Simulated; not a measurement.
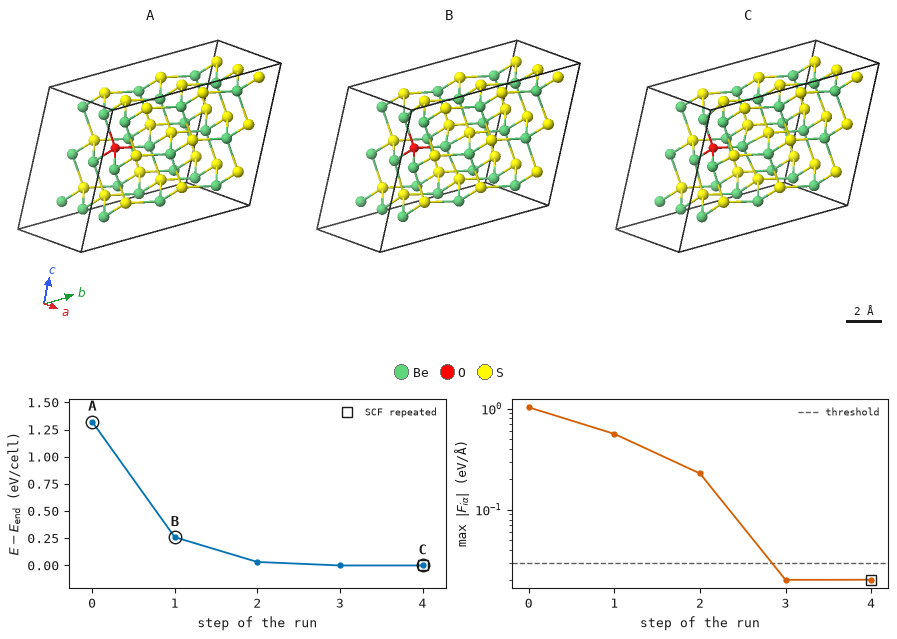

Frames of a relaxation of a defect cell of composition Be$_{27}$S$_{26}$O, marked on the history of the run. A ball-and-stick model of the cell of the calculation (origin shifted), seen slightly off an axis.

Level of theory: DFT, PBE, plane-wave PAW, default files, scalar-relativistic. Set-up: plane-wave cutoff 420 eV; k-point mesh 2 × 2 × 2; occupations fermi dirac; smearing width 0.01 eV; no spin polarisation; atoms relaxed in a fixed cell; force threshold 0.03 eV/Å; at most 40 steps.

Describe the path.

Answer. The largest moves, 0.30 Å, are those of Be atoms. Largest moves by element: Be 0.30 Å, S 0.06 Å. O stays in place. The lattice vectors keep their values. Among the contacts that change: Be–O 2.100 → 1.798 Å, Be–S 2.100 → 2.170 Å, Be–S 2.100 → 2.148 Å, Be–S 2.100 → 2.106 Å. Bond angles that change, for instance: Be–S–Be 109.5° → 116.9°, S–Be–S 109.5° → 102.1°, S–Be–S 109.5° → 107.0°. Over 3 accepted moves (4 points after the start) the energy falls by 1.323 eV per cell of the calculation. The largest force component goes from 1 to 0.02 eV/Å. 1 step only repeated the SCF at the same geometry. From step 0 to 1: Be atoms move most (0.19 Å), energy −1.062 eV per cell of the calculation. From step 1 to 4: Be atoms move most (0.11 Å), energy −0.260 eV per cell of the calculation.

Timing: the run behind this (54 atoms in its input) needed 2.1 min of wall time on one thread of Arm Neoverse V1. Command: `dft run input.yaml --threads 1 --pin off --max-ram 3072MiB --backend cpu --events-out ev --progress --plain --runs-dir out`. The host was shared, so the time is rough. The program was a development build.
